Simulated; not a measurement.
# CuCl: one cell under several functionals

How much do pressure and electronic structure of CuCl hang on the functional? The cell is held and solved under LDA, PBEsol, PBE. Some runs scale the volume too.

Program: an electronic-structure code. Level of theory: DFT, scalar-relativistic, functionals as named in each step. These are calculated values, not measurements.

**1. The structure to begin with**

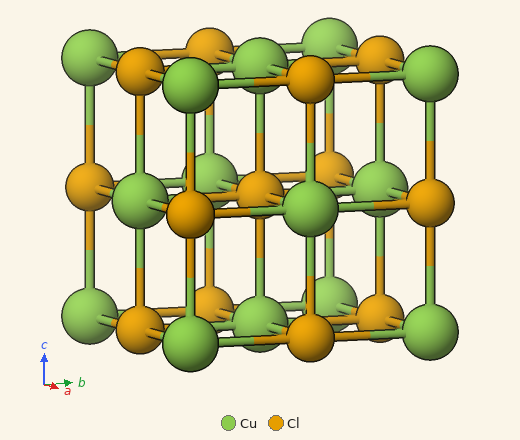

The starting structure, seen slightly off an axis (copper green, chlorine amber). Atoms on the faces are drawn again on the opposite ones. The cell drawn here is the conventional one.

Coordinates:

```
CELL_PARAMETERS angstrom
0.00000 2.55590 2.55590
2.55590 0.00000 2.55590
2.55590 2.55590 0.00000
ATOMIC_POSITIONS crystal
Cu 0.00000 0.00000 0.00000
Cl 0.50000 0.50000 0.50000
```

Atoms are numbered in the order of the input: Cu1, Cl2.

**2. LDA, LAPW**

input.yaml reads:

```yaml
crystal:
  lattice:
    - [0.0, 2.555898, 2.555898]
    - [2.555898, 0.0, 2.555898]
    - [2.555898, 2.555898, 0.0]
  atoms:
    - { symbol: Cu, position: [0.0, 0.0, 0.0] }
    - { symbol: Cl, position: [0.5, 0.5, 0.5] }
kpoints:
  mp_grid: { grid: [9, 9, 9] }
  band_path:
    path:
      - [0.0, 0.0, 0.0]
      - [0.5, 0.0, 0.5]
      - [0.625, 0.25, 0.625]
      - [0.375, 0.375, 0.75]
      - [0.0, 0.0, 0.0]
      - [0.5, 0.5, 0.5]
      - [0.5, 0.25, 0.75]
      - [0.5, 0.0, 0.5]
    npoints: 5
scf:
  occupations: { method: fermi_dirac, width: 0.02 }
hamiltonian:
  xc: lda
  pseudopotentials: { kind: all_electron, lapw: { basis_error: 0.0005 } }
output:
  forces: true
  stress: true
  eigenvalues: true
```

Output, shortened:

```text
LAPW: plane waves up to 8.231 Å⁻¹, error target 5.0e-4 eV per atom; small_component_spin mean_spin; Cl in spheres of 1.160 Å, 15 of its electrons in bands, Dirac shells []; Cu in spheres of 1.396 Å, 19 of its electrons in bands, Dirac shells []
[...]
Pseudopotentials: kind: all_electron
Pseudopotential: Cu, LAPW, valence charge 19, Koelling and Harmon's equation, gaussian nucleus
Pseudopotential: Cl, LAPW, valence charge 15, Koelling and Harmon's equation, gaussian nucleus
Functional definition: SPW92
[...]
Crystal: 2 atoms, lattice volume = 33.393 Å³
Basis set: ecut = 258.15248297489507 eV, 331 PW (Γ), exchange–correlation at level 2
Bands: 21, of which v1, the nominal top of the filled ones, is band 17 counted from 1 (16 counted from 0)
Symmetry: 48 space group operations
Space group: Fm-3m (ITA 225), of the structure as read, at distance tolerance 3.2e-5 Å
k-points: 35 of 729
[...]
SCF iter   1: F=—  HF=-57488.194088 eV  |F-HF|=—  |Δ(HF+E_count)|=         —  Δρ=2.14e-2  dr2=2.50e-1  ethr=7.33e-4  ⟨swp⟩=2.2  Hψ=4889  notcnv=0
[...]
SCF iter   8: F=-57487.997064 eV  HF=-57487.997064 eV  |F-HF|=3.39e-9  |Δ(HF+E_count)|=   5.39e-8  Δρ=1.38e-6  dr2=2.72e-10  ethr=7.05e-11  ⟨swp⟩=2.7  Hψ=2168  notcnv=0
[...]
NSCF: frozen V_eff on 36 k-points
SCF converged after 8 iterations
Free energy (F): -57487.997064 eV
[...]
E sigma→0 (E₀):  -57487.997058 eV
Entropy (-TS):   -0.000013 eV (-0.007 meV/atom)
Fermi energy:    9.784904 eV
[...]
--- Forces (eV/Å), atoms counted from 1 ---
  atom   1  Cu     0.00000000     0.00000000    -0.00000000
  atom   2  Cl     0.00000000    -0.00000000    -0.00000000
[...]
--- Stress (GPa, compression-positive) ---
       -7.405366      -0.000000      -0.000000
       -0.000000      -7.405366      -0.000000
       -0.000000      -0.000000      -7.405366
  P = ⅓ Tr σ = -7.4054 GPa (-74.054 kbar)
--- Band table (eV; the first three rows and the last of 35) ---
  k-point 0: bands = ["-236.7229", "-176.6167", "-176.6167", "-176.6167", "-100.5214", "-58.3962", "-58.3962", "-58.3962", "-7.3663", "6.2385", "6.2385", "6.2385", "7.9914", "7.9914", "7.9914", "8.0261", "8.0261", "9.8662", "18.9676", "18.9676", "18.9676"]
[...]
```

Wall time 7.4 s (1 thread, shared host).

Result: pressure -7.41 GPa; gap 0.19 eV, indirect from L to Γ.

**3. LDA, PAW**

input.yaml: that of step 2 with these lines changed.

```diff
@@ -25,3 +25,3 @@
   xc: lda
-  pseudopotentials: { kind: all_electron, lapw: { basis_error: 0.0005 } }
+  pseudopotentials: { kind: paw }
 output:
@@ -30 +30,2 @@
   eigenvalues: true
+  efg: { contact_densities: true }
```

Output, shortened:

```text
[...]
Pseudopotentials: kind: paw
Pseudopotential: Cu, paw, valence charge 19, recommended cutoff 420 eV (normal)
Pseudopotential: Cl, paw, valence charge 7, recommended cutoff 420 eV (normal)
[... 1 set-up line as earlier in the session ...]
[...]
Crystal: 2 atoms, lattice volume = 33.393 Å³
Basis set: ecut = 420 eV, 645 PW (Γ)
Bands: 17, of which v1, the nominal top of the filled ones, is band 13 counted from 1 (12 counted from 0)
[... 2 set-up lines as earlier in the session ...]
k-points: 35 of 729
[...]
SCF iter   1: F=—  HF=-7600.179754 eV  |F-HF|=—  |Δ(HF+E_count)|=         —  Δρ=1.69e-2  dr2=5.29e-2  ethr=1.77e-3  ⟨swp⟩=5.3  Hψ=2876  notcnv=0
[...]
SCF iter   7: F=-7600.162957 eV  HF=-7600.162957 eV  |F-HF|=1.82e-11  |Δ(HF+E_count)|=   1.14e-9  Δρ=1.64e-6  dr2=2.30e-10  ethr=1.70e-11  ⟨swp⟩=1.7  Hψ=1837  notcnv=0
[...]
  atom   1  Cu    -0.00000000    -0.00000000     0.00000000
  atom   2  Cl     0.00000000    -0.00000000     0.00000000
[...]
--- Stress (GPa, compression-positive) ---
       -7.402764       0.000000       0.000000
        0.000000      -7.402764       0.000000
        0.000000       0.000000      -7.402764
  P = ⅓ Tr σ = -7.4028 GPa (-74.028 kbar)
--- PAW observables at the nuclei: V_zz in 10²¹ V/m², potentials from the cell's mean, atoms counted from 1 ---
  atom   1  Cu V_zz =    -0.000000   η = 0.0000   by run symmetry: forbidden
            electrostatic potential = -3756.051946 V   contact ρ = 146749.200111 e/Å³
  atom   2  Cl V_zz =    +0.000000   η = 0.0000   by run symmetry: forbidden
            electrostatic potential = -1777.048476 V   contact ρ = 23908.256791 e/Å³
--- Band table (eV; the first three rows and the last of 35) ---
  k-point 0: bands = ["-100.9134", "-58.7855", "-58.7855", "-58.7855", "-7.7657", "5.8467", "5.8467", "5.8467", "7.6026", "7.6026", "7.6026", "7.6377", "7.6377", "9.4708", "18.5780", "18.5780", "18.5780"]
[...]
```

Run time: 2.6 s. Hardware: 1 thread, shared host.

This run gives: pressure -7.40 GPa; gap 0.18 eV, indirect from L to Γ.

**4. PBEsol, LAPW**

input.yaml: that of step 3 with these lines changed.

```diff
@@ -24,4 +24,4 @@
 hamiltonian:
-  xc: lda
-  pseudopotentials: { kind: paw }
+  xc: pbesol
+  pseudopotentials: { kind: all_electron, lapw: { basis_error: 0.0005 } }
 output:
@@ -30,2 +30 @@
   eigenvalues: true
-  efg: { contact_densities: true }
```

Output, shortened:

```text
LAPW: plane waves up to 8.229 Å⁻¹, error target 5.0e-4 eV per atom; small_component_spin mean_spin; Cl in spheres of 1.160 Å, 15 of its electrons in bands, Dirac shells []; Cu in spheres of 1.396 Å, 19 of its electrons in bands, Dirac shells []
[...]
[... 3 set-up lines as earlier in the session ...]
Functional definition: PBEsol
[...]
Crystal: 2 atoms, lattice volume = 33.393 Å³
Basis set: ecut = 257.99758224933174 eV, 331 PW (Γ), exchange–correlation at level 2
Bands: 21, of which v1, the nominal top of the filled ones, is band 17 counted from 1 (16 counted from 0)
[... 2 set-up lines as earlier in the session ...]
k-points: 35 of 729
[...]
the basis was enlarged: its passes take 116.1 KiB over the memory plan, 1 of 1 planned eigensolver slots
[...]
SCF iter   8: F=-57537.649830 eV  HF=-57537.649830 eV  |F-HF|=1.52e-9  |Δ(HF+E_count)|=   1.64e-8  Δρ=1.28e-6  dr2=2.32e-10  ethr=7.94e-11  ⟨swp⟩=3.0  Hψ=2245  notcnv=0
[...]
NSCF: frozen V_eff on 36 k-points
SCF converged after 8 iterations
Free energy (F): -57537.649830 eV
[...]
E sigma→0 (E₀):  -57537.649825 eV
Entropy (-TS):   -0.000010 eV (-0.005 meV/atom)
Fermi energy:    10.064521 eV
[...]
--- Forces (eV/Å), atoms counted from 1 ---
  atom   1  Cu    -0.00000000    -0.00000000     0.00000000
  atom   2  Cl     0.00000000    -0.00000000     0.00000000
[...]
--- Stress (GPa, compression-positive) ---
       -4.093804      -0.000000      -0.000000
       -0.000000      -4.093804       0.000000
       -0.000000       0.000000      -4.093804
  P = ⅓ Tr σ = -4.0938 GPa (-40.938 kbar)
--- Band table (eV; the first three rows and the last of 35) ---
[... band rows left out ...]
[...]
```

Run time: 7.5 s. Hardware: 1 thread, shared host.

This run gives: pressure -4.09 GPa; gap 0.20 eV, indirect from L to Γ.

**5. PBEsol, PAW**

input.yaml: that of step 4 with these lines changed.

```diff
@@ -25,3 +25,3 @@
   xc: pbesol
-  pseudopotentials: { kind: all_electron, lapw: { basis_error: 0.0005 } }
+  pseudopotentials: { kind: paw }
 output:
@@ -30 +30,2 @@
   eigenvalues: true
+  efg: { contact_densities: true }
```

Output, shortened:

```text
[...]
[... 4 set-up lines as earlier in the session ...]
[...]
Crystal: 2 atoms, lattice volume = 33.393 Å³
Basis set: ecut = 420 eV, 645 PW (Γ), exchange–correlation on 50×50×50 points (8 copies of the dense FFT grid, shifted against one another)
Bands: 17, of which v1, the nominal top of the filled ones, is band 13 counted from 1 (12 counted from 0)
[... 2 set-up lines as earlier in the session ...]
k-points: 35 of 729
[...]
SCF iter   1: F=—  HF=-7649.985419 eV  |F-HF|=—  |Δ(HF+E_count)|=         —  Δρ=1.17e-2  dr2=3.20e-2  ethr=1.77e-3  ⟨swp⟩=5.3  Hψ=2889  notcnv=0
[...]
  atom   1  Cu    -0.00000000     0.00000000     0.00000000
  atom   2  Cl     0.00000000    -0.00000000     0.00000000
[...]
--- Stress (GPa, compression-positive) ---
       -4.109983       0.000000       0.000000
        0.000000      -4.109983      -0.000000
       -0.000000      -0.000000      -4.109983
  P = ⅓ Tr σ = -4.1100 GPa (-41.100 kbar)
--- PAW observables at the nuclei: V_zz in 10²¹ V/m², potentials from the cell's mean, atoms counted from 1 ---
  atom   1  Cu V_zz =    -0.000000   η = 0.0000   by run symmetry: forbidden
            electrostatic potential = -3756.232194 V   contact ρ = 147224.773092 e/Å³
  atom   2  Cl V_zz =    -0.000000   η = 0.0000   by run symmetry: forbidden
            electrostatic potential = -1776.803919 V   contact ρ = 24020.278980 e/Å³
--- Band table (eV; the first three rows and the last of 35) ---
  k-point 0: bands = ["-101.1315", "-58.7178", "-58.7178", "-58.7178", "-7.6347", "6.0173", "6.0173", "6.0173", "7.9086", "7.9086", "7.9086", "7.9439", "7.9439", "9.7591", "18.7684", "18.7684", "18.7684"]
[...]
```

Run time: 2.7 s. Hardware: 1 thread, shared host.

Result: pressure -4.11 GPa; gap 0.20 eV, indirect from L to Γ.

**6. PBE, LAPW**

input.yaml: that of step 5 with these lines changed.

```diff
@@ -24,4 +24,4 @@
 hamiltonian:
-  xc: pbesol
-  pseudopotentials: { kind: paw }
+  xc: pbe
+  pseudopotentials: { kind: all_electron, lapw: { basis_error: 0.0005 } }
 output:
@@ -30,2 +30 @@
   eigenvalues: true
-  efg: { contact_densities: true }
```

Output, shortened:

```text
LAPW: plane waves up to 8.226 Å⁻¹, error target 5.0e-4 eV per atom; small_component_spin mean_spin; Cl in spheres of 1.159 Å, 15 of its electrons in bands, Dirac shells []; Cu in spheres of 1.396 Å, 19 of its electrons in bands, Dirac shells []
[...]
[... 3 set-up lines as earlier in the session ...]
Functional definition: PBE
[...]
Crystal: 2 atoms, lattice volume = 33.393 Å³
Basis set: ecut = 257.81295325176364 eV, 331 PW (Γ), exchange–correlation at level 2
Bands: 21, of which v1, the nominal top of the filled ones, is band 17 counted from 1 (16 counted from 0)
[... 2 set-up lines as earlier in the session ...]
k-points: 35 of 729
[...]
the basis was enlarged: its passes take 168.5 KiB over the memory plan, 1 of 1 planned eigensolver slots
[...]
SCF iter   7: F=-57592.726403 eV  HF=-57592.726403 eV  |F-HF|=1.61e-8  |Δ(HF+E_count)|=   2.12e-7  Δρ=4.82e-6  dr2=8.76e-9  ethr=2.76e-10  ⟨swp⟩=3.0  Hψ=2398  notcnv=0
[...]
NSCF: frozen V_eff on 36 k-points
SCF converged after 7 iterations
Free energy (F): -57592.726403 eV
[...]
E sigma→0 (E₀):  -57592.726402 eV
Entropy (-TS):   -0.000001 eV (-0.000 meV/atom)
Fermi energy:    10.265586 eV
[...]
--- Forces (eV/Å), atoms counted from 1 ---
  atom   1  Cu     0.00000000    -0.00000000     0.00000000
  atom   2  Cl     0.00000000    -0.00000000     0.00000000
[...]
--- Stress (GPa, compression-positive) ---
        0.953623      -0.000000      -0.000000
       -0.000000       0.953623       0.000000
       -0.000000       0.000000       0.953623
  P = ⅓ Tr σ = 0.9536 GPa (9.536 kbar)
--- Band table (eV; the first three rows and the last of 35) ---
[... band rows left out ...]
[...]
```

Run time: 7.1 s. Hardware: 1 thread, shared host.

This run gives: pressure 0.95 GPa; gap 0.31 eV, indirect from L to Γ.

**7. PBE, PAW**

input.yaml: that of step 6 with these lines changed.

```diff
@@ -25,3 +25,3 @@
   xc: pbe
-  pseudopotentials: { kind: all_electron, lapw: { basis_error: 0.0005 } }
+  pseudopotentials: { kind: paw }
 output:
@@ -30 +30,2 @@
   eigenvalues: true
+  efg: { contact_densities: true }
```

Output, shortened:

```text
[...]
[... 4 set-up lines as earlier in the session ...]
[...]
Crystal: 2 atoms, lattice volume = 33.393 Å³
Basis set: ecut = 420 eV, 645 PW (Γ), exchange–correlation on 50×50×50 points (8 copies of the dense FFT grid, shifted against one another)
Bands: 17, of which v1, the nominal top of the filled ones, is band 13 counted from 1 (12 counted from 0)
[... 2 set-up lines as earlier in the session ...]
k-points: 35 of 729
[...]
SCF iter   1: F=—  HF=-7705.072368 eV  |F-HF|=—  |Δ(HF+E_count)|=         —  Δρ=2.40e-3  dr2=1.77e-3  ethr=1.77e-3  ⟨swp⟩=5.3  Hψ=2882  notcnv=0
[...]
  atom   1  Cu    -0.00000000    -0.00000000    -0.00000000
  atom   2  Cl     0.00000000     0.00000000     0.00000000
[...]
--- Stress (GPa, compression-positive) ---
        0.946277       0.000000       0.000000
        0.000000       0.946277       0.000000
        0.000000       0.000000       0.946277
  P = ⅓ Tr σ = 0.9463 GPa (9.463 kbar)
--- PAW observables at the nuclei: V_zz in 10²¹ V/m², potentials from the cell's mean, atoms counted from 1 ---
  atom   1  Cu V_zz =    -0.000000   η = 0.0000   by run symmetry: forbidden
            electrostatic potential = -3756.634622 V   contact ρ = 147530.101086 e/Å³
  atom   2  Cl V_zz =    -0.000000   η = 0.0000   by run symmetry: forbidden
            electrostatic potential = -1777.115657 V   contact ρ = 24097.388965 e/Å³
--- Band table (eV; the first three rows and the last of 35) ---
  k-point 0: bands = ["-101.2689", "-58.7061", "-58.7061", "-58.7061", "-7.5410", "6.1153", "6.1153", "6.1153", "8.0891", "8.0891", "8.0891", "8.1211", "8.1211", "10.0154", "18.9851", "18.9851", "18.9851"]
[...]
```

Wall time 2.5 s (1 thread, shared host).

In short: pressure 0.95 GPa; gap 0.31 eV, indirect from L to Γ.

**8. PBE, LAPW, volume × 1.04**

input.yaml reads:

```yaml
crystal:
  lattice:
    - [0.0, 2.5895320939, 2.5895320939]
    - [2.5895320939, 0.0, 2.5895320939]
    - [2.5895320939, 2.5895320939, 0.0]
  atoms:
    - { symbol: Cu, position: [0.0, 0.0, 0.0] }
    - { symbol: Cl, position: [0.5, 0.5, 0.5] }
kpoints:
  mp_grid: { grid: [9, 9, 9] }
scf:
  occupations: { method: fermi_dirac, width: 0.02 }
hamiltonian:
  xc: pbe
  pseudopotentials: { kind: all_electron, lapw: { basis_error: 0.0005 } }
output:
  forces: true
  stress: true
  eigenvalues: true
```

Output, shortened:

```text
LAPW: plane waves up to 8.118 Å⁻¹, error target 5.0e-4 eV per atom; small_component_spin mean_spin; Cl in spheres of 1.177 Å, 15 of its electrons in bands, Dirac shells []; Cu in spheres of 1.412 Å, 19 of its electrons in bands, Dirac shells []
[...]
[... 4 set-up lines as earlier in the session ...]
[...]
Crystal: 2 atoms, lattice volume = 34.729 Å³
Basis set: ecut = 251.0719961757307 eV, 331 PW (Γ), exchange–correlation at level 2
Bands: 21, of which v1, the nominal top of the filled ones, is band 17 counted from 1 (16 counted from 0)
[... 1 set-up line as earlier in the session ...]
Space group: Fm-3m (ITA 225), of the structure as read, at distance tolerance 3.3e-5 Å
k-points: 35 of 729
[...]
the basis was enlarged: its passes take 167.2 KiB over the memory plan, 1 of 1 planned eigensolver slots
[...]
SCF iter   7: F=-57592.724771 eV  HF=-57592.724771 eV  |F-HF|=1.25e-8  |Δ(HF+E_count)|=   3.08e-7  Δρ=2.29e-6  dr2=2.02e-9  ethr=1.18e-9  ⟨swp⟩=3.0  Hψ=2262  notcnv=0
[...]
SCF converged after 7 iterations
Free energy (F): -57592.724771 eV
[...]
E sigma→0 (E₀):  -57592.724765 eV
Entropy (-TS):   -0.000013 eV (-0.006 meV/atom)
Fermi energy:    9.577298 eV
[...]
--- Forces (eV/Å), atoms counted from 1 ---
  atom   1  Cu    -0.00000000     0.00000000     0.00000000
  atom   2  Cl     0.00000000    -0.00000000    -0.00000000
[...]
--- Stress (GPa, compression-positive) ---
       -1.256472      -0.000000       0.000000
       -0.000000      -1.256472      -0.000000
        0.000000      -0.000000      -1.256472
  P = ⅓ Tr σ = -1.2565 GPa (-12.565 kbar)
--- Band table (eV; the first three rows and the last of 35) ---
[... band rows left out ...]
[...]
```

Run time: 5.3 s. Hardware: 1 thread, shared host.

Read from it: pressure -1.26 GPa; gap on the k mesh 0.24 eV (an odd mesh misses the zone boundary).

**9. PBE, PAW, volume × 1.04**

input.yaml: that of step 8 with these lines changed.

```diff
@@ -14,3 +14,3 @@
   xc: pbe
-  pseudopotentials: { kind: all_electron, lapw: { basis_error: 0.0005 } }
+  pseudopotentials: { kind: paw }
 output:
@@ -19 +19,2 @@
   eigenvalues: true
+  efg: { contact_densities: true }
```

Output, shortened:

```text
[...]
[... 4 set-up lines as earlier in the session ...]
[...]
Crystal: 2 atoms, lattice volume = 34.729 Å³
Basis set: ecut = 420 eV, 645 PW (Γ), exchange–correlation on 50×50×50 points (8 copies of the dense FFT grid, shifted against one another)
Bands: 17, of which v1, the nominal top of the filled ones, is band 13 counted from 1 (12 counted from 0)
[... 2 set-up lines as earlier in the session ...]
k-points: 35 of 729
[...]
SCF iter   1: F=—  HF=-7705.070617 eV  |F-HF|=—  |Δ(HF+E_count)|=         —  Δρ=2.90e-3  dr2=2.44e-3  ethr=1.77e-3  ⟨swp⟩=5.2  Hψ=2877  notcnv=0
[...]
  atom   1  Cu    -0.00000000     0.00000000     0.00000000
  atom   2  Cl     0.00000000     0.00000000    -0.00000000
[...]
--- Stress (GPa, compression-positive) ---
       -1.258270      -0.000000       0.000000
       -0.000000      -1.258270      -0.000000
        0.000000      -0.000000      -1.258270
  P = ⅓ Tr σ = -1.2583 GPa (-12.583 kbar)
--- PAW observables at the nuclei: V_zz in 10²¹ V/m², potentials from the cell's mean, atoms counted from 1 ---
  atom   1  Cu V_zz =    +0.000000   η = 0.0000   by run symmetry: forbidden
            electrostatic potential = -3756.081622 V   contact ρ = 147528.986252 e/Å³
  atom   2  Cl V_zz =    +0.000000   η = 0.0000   by run symmetry: forbidden
            electrostatic potential = -1776.587322 V   contact ρ = 24097.514049 e/Å³
--- Band table (eV; the first three rows and the last of 35) ---
  k-point 0: bands = ["-101.7836", "-59.2215", "-59.2215", "-59.2215", "-7.9086", "5.5889", "5.5889", "5.5889", "7.6029", "7.6029", "7.6029", "7.6327", "7.6327", "9.2833", "18.3765", "18.3765", "18.3765"]
[...]
```

Run time: 2.1 s. Hardware: 1 thread, shared host.

In short: pressure -1.26 GPa; gap on the k mesh 0.24 eV (an odd mesh misses the zone boundary).

**10. Functionals side by side**

| run | pressure (GPa) | gap on the k mesh (eV) | SCF cycles, all passes |
| --- | --- | --- | --- |
| LDA, LAPW | -7.41 | 0.23 | 8 |
| LDA, PAW | -7.40 | 0.23 | 7 |
| PBEsol, LAPW | -4.09 | 0.25 | 8 |
| PBEsol, PAW | -4.11 | 0.24 | 7 |
| PBE, LAPW | 0.95 | 0.35 | 7 |
| PBE, PAW | 0.95 | 0.35 | 6 |
| PBE, LAPW, volume × 1.04 | -1.26 | 0.24 | 7 |
| PBE, PAW, volume × 1.04 | -1.26 | 0.24 | 6 |

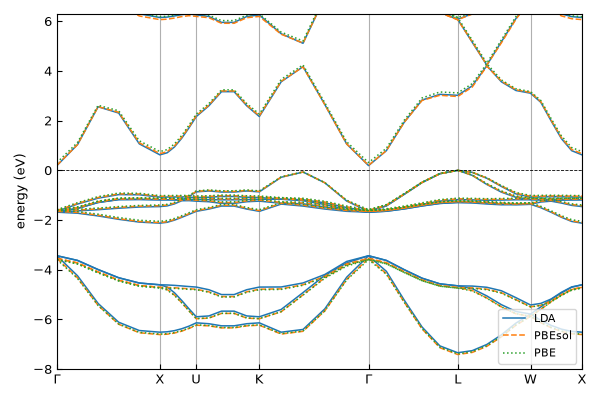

The leg U–K joins two equivalent points. Bands of 3 runs (LDA; PBEsol; PBE) drawn together, counted from each run's valence-band top.

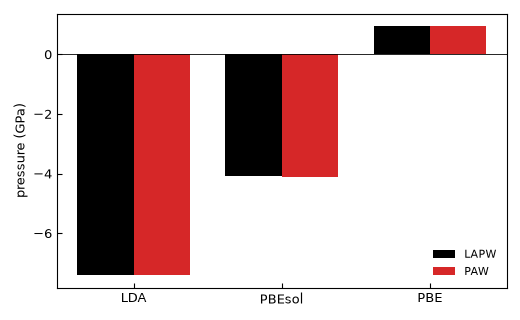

Pressure at the given cell by functional.

**11. What came out**

| quantity | value |
| --- | --- |
| pressure, LDA (LAPW) | -7.41 GPa |
| pressure, PBEsol (LAPW) | -4.09 GPa |
| pressure, PBE (LAPW) | 0.95 GPa |
| pressure, PBE, LAPW, volume × 1.04 | -1.26 GPa |
| gap, LDA | 0.19 eV |
| gap, PBEsol | 0.20 eV |
| gap, PBE | 0.31 eV |

LAPW pressures run LDA (-7.4 GPa) < PBEsol (-4.1 GPa) < PBE (1.0 GPa); a lower pressure means a smaller equilibrium volume. Gaps: LDA 0.19, PBEsol 0.20, PBE 0.31 eV. These are Kohn-Sham gaps. A straight line through the two PBE volumes puts zero pressure near 16.98 Å³/atom. Over the pairs set side by side here (LDA, PBEsol, PBE, PBE), PAW stays within 0.02 GPa of LAPW.
